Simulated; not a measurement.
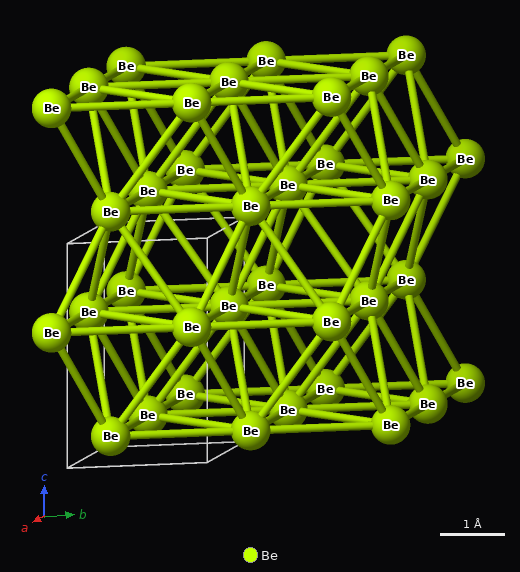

Reference structure: a symmetric starting cell of Be. Style: ball-and-stick. Shown: the cell of the calculation, repeated 3 × 3 × 2 with one cell outlined, slightly off an axis.

Computed with an electronic-structure code, DFT PBEsol, scalar-relativistic, plane waves, PAW. Set-up: plane-wave cutoff 420 eV; k-point mesh 18 × 18 × 10; occupations gaussian; smearing width 0.1 eV; no spin polarisation.

Change: The cell is strained by +4.0 % along c and +1.0 % across it (volume +6.2 %) and atoms are displaced by 0.16 Å relative to the cell. No relaxation follows. The starting cell wasn't computed here and needn't be at equilibrium, so the pressure needn't be due to the change alone.

Q: What does the calculation give for the changed structure?

A: The pressure is −5.2 GPa (not all of it need come from the change, since the unchanged cell can be under pressure at this level too). The principal stresses (compression positive) are −3.2 GPa along c and −6.2 GPa across it. The largest forces, 1.9 eV/Å, act on 2 Be atoms of the calculation's cell. The forces point straight back along the displacements (cosine −1.00). Some distances before and after: Be–Be 2.237 → 2.058 to 2.564 Å, Be–Be 2.300 → 2.324 Å. The space group (tolerance 0.01 Å) goes from P6_3/mmc (No. 194) to P-3m1 (No. 164).

Drawn alike, the variant:

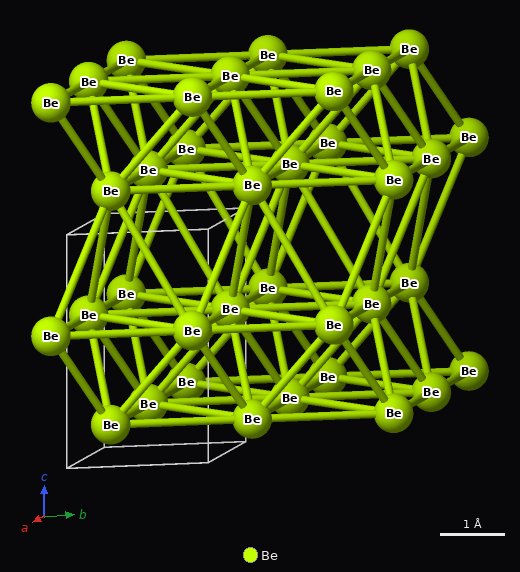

The PBEsol single point behind this (2 atoms in its input) took 5.1 s of wall time on one thread (processor not recorded). Command: `dft run input.yaml --threads 1 --pin off --max-ram 1331MiB --backend cpu --events-out ev --progress --plain --runs-dir out`. The program was a development build.
